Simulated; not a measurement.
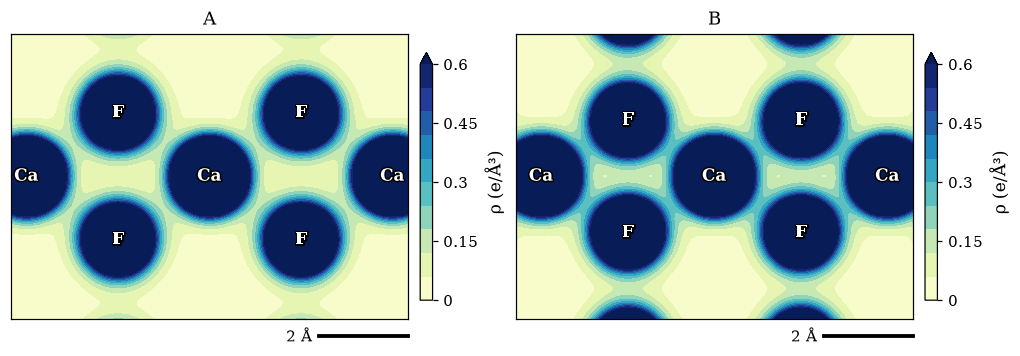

CaF2. The valence electron density of two cells that differ in size and shape, on the (011̄) plane of each (indices in the axes of the calculation cell), at one length scale and on one colour scale: A has 15.9 Å³ an atom and B 12.4.

Method: DFT LDA, scalar-relativistic, plane waves, PAW.

In a PAW calculation such maps are meaningful between the atoms, not at the nuclei.

> What does the compression do to the bonding and the properties?

From the larger cell to the smaller, Ca–F goes from 2.49 to 2.31 Å, and the density at its midpoint from 0.17 to 0.26 e/Å³; the pressure goes from −14 to 1.4 GPa; the Kohn–Sham gap goes from 6.0 eV to 6.3 eV.

Timing: of two timed runs behind this (LDA single point; inputs of 3 atoms), the shorter took 1.2 s of wall time and the longer 1.4 s, on one thread (processor not recorded). The program was a development build.
